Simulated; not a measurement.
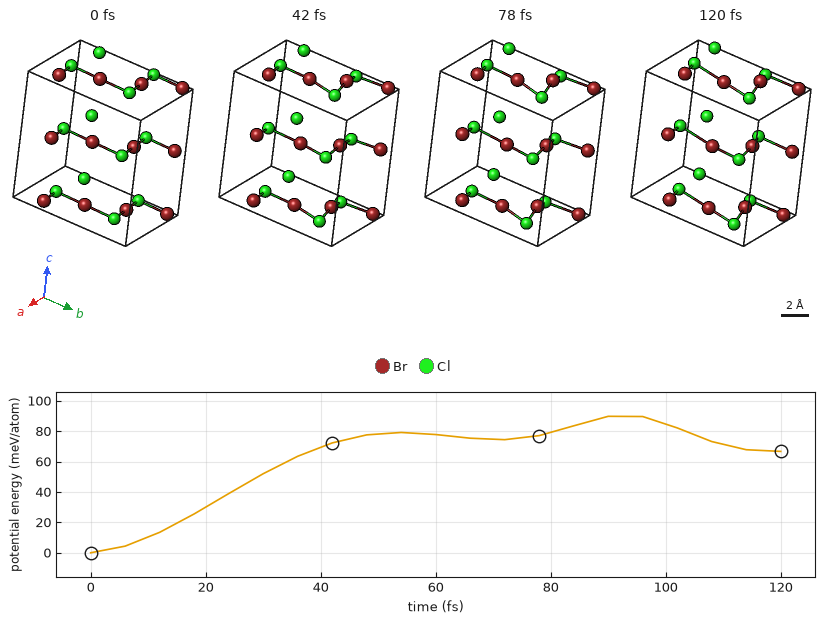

First-principles dynamics of a 16-atom cell of BrCl (set up in Cmc2_1), 120 fs long. Frames and the history of the run. A ball-and-stick model of the simulation cell, seen slightly off an axis. Bonds to atoms that aren't drawn are left out.

Computed with an electronic-structure code, DFT PBE+D3(BJ), scalar-relativistic, plane waves, PAW. Run with plane-wave cutoff 420 eV; k-point mesh 2 × 2 × 2; Fermi-Dirac smearing 0.103 eV; volume 1.04 times that of the reference crystal; constant energy (NVE); velocities drawn for 1200 K; time step 6 fs.

**Describe the run.**

Root-mean-square distances from the starting positions over the second half, with the common drift of all atoms taken out: Cl 0.45 Å, Br 0.40 Å. The run lasts only 120 fs, too short to tell vibration from diffusion. The mean temperature in the second half is 559 K (standard deviation 59 K). The potential energy in the second half lies on average 78.0 meV per atom above the first frame. The mean pressure there is −0.2 GPa. The time step of 6 fs is long for the fastest vibrations here (lightest element chlorine).

Time and hardware: the PBE+D3(BJ) dynamics run behind this (16 atoms in its input) needed 1.8 min (wall time) on 4 threads of Intel Xeon Platinum 8259CL (Skylake/Cascade Lake). The host was shared, so the time is rough. The program was a development build.
